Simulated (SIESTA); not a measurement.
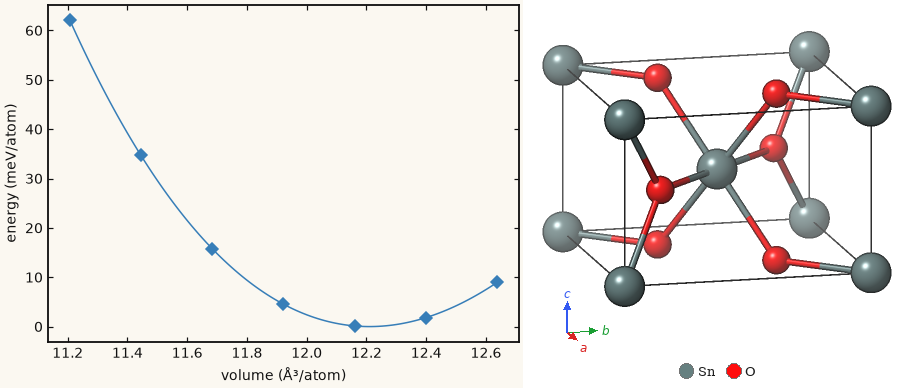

The picture above shows the energy against volume for SnO₂, space group P4_2/mnm (No. 136). The conventional cell is drawn beside the plot.

Structure:
```cif
data_structure
_symmetry_space_group_name_H-M 'P 1'
_symmetry_Int_Tables_number 1
_cell_length_a 4.7380
_cell_length_b 4.7380
_cell_length_c 3.1865
_cell_angle_alpha 90.000
_cell_angle_beta 90.000
_cell_angle_gamma 90.000
_cell_volume 71.53
loop_
_atom_site_label
_atom_site_type_symbol
_atom_site_fract_x
_atom_site_fract_y
_atom_site_fract_z
_atom_site_occupancy
Sn1 Sn 0.50000 0.50000 0.50000 1
Sn2 Sn 0.00000 0.00000 0.00000 1
O1 O 0.80710 0.19290 0.50000 1
O2 O 0.69290 0.69290 0.00000 1
O3 O 0.19290 0.80710 0.50000 1
O4 O 0.30710 0.30710 0.00000 1
```

Method: DFT in numerical atomic orbitals with pseudopotentials, no spin polarisation; energies at scaled volumes of the given cell, shape and fractions fixed, counted from the fit's minimum, third-order Birch-Murnaghan fit (SIESTA 5.4.2). Level: LDA.

k mesh 4×4×6; occupations Fermi–Dirac; smearing width 0.05 eV; potentials PseudoDojo 0.4 standard, converted to PSML, two zetas on semicore shells; program settings basis DZP, mesh cutoff 800 Ry.

This calculation gives: equilibrium volume 12.21 Å³/atom and bulk modulus 205 GPa.

Now the level changes from LDA to PBEsol. The second calculation uses k mesh 6×6×8. Predict the effect.

The equilibrium volume rises from 12.21 to 12.56 Å³/atom (+2.9 %) and the bulk modulus falls from 205 to 190 GPa (−7.3 %).

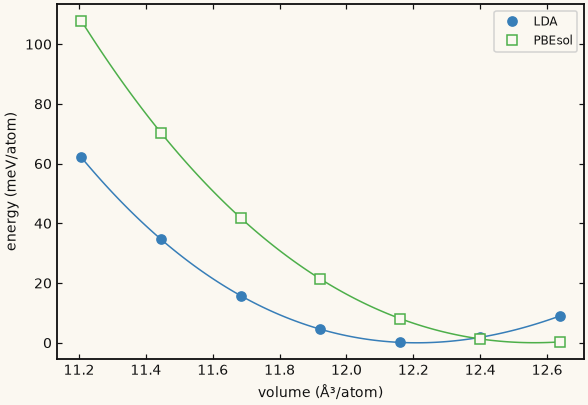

The two results together.

For both, limits of the calculation: mulliken charges of long orbitals; the atomic fractions, and in a volume scan the shape, are frozen while scaling, which makes layered, chain and framework solids too stiff.

V0 and the bulk modulus come from third-order Birch–Murnaghan fits.

Wall-clock times with 6 atoms in the input: PBEsol single point (7 runs), 2.3 to 3 min each; LDA single point (7 runs), 5.1 to 6.7 min each; PBEsol equation of state, 18 min; LDA equation of state, 42 min. They ran on one thread of Arm Neoverse V2 or Intel Xeon at 2.5 GHz (Skylake/Cascade Lake). The times give a sense of scale, and aren't a controlled comparison. The hosts were shared with other jobs, which can slow a run.
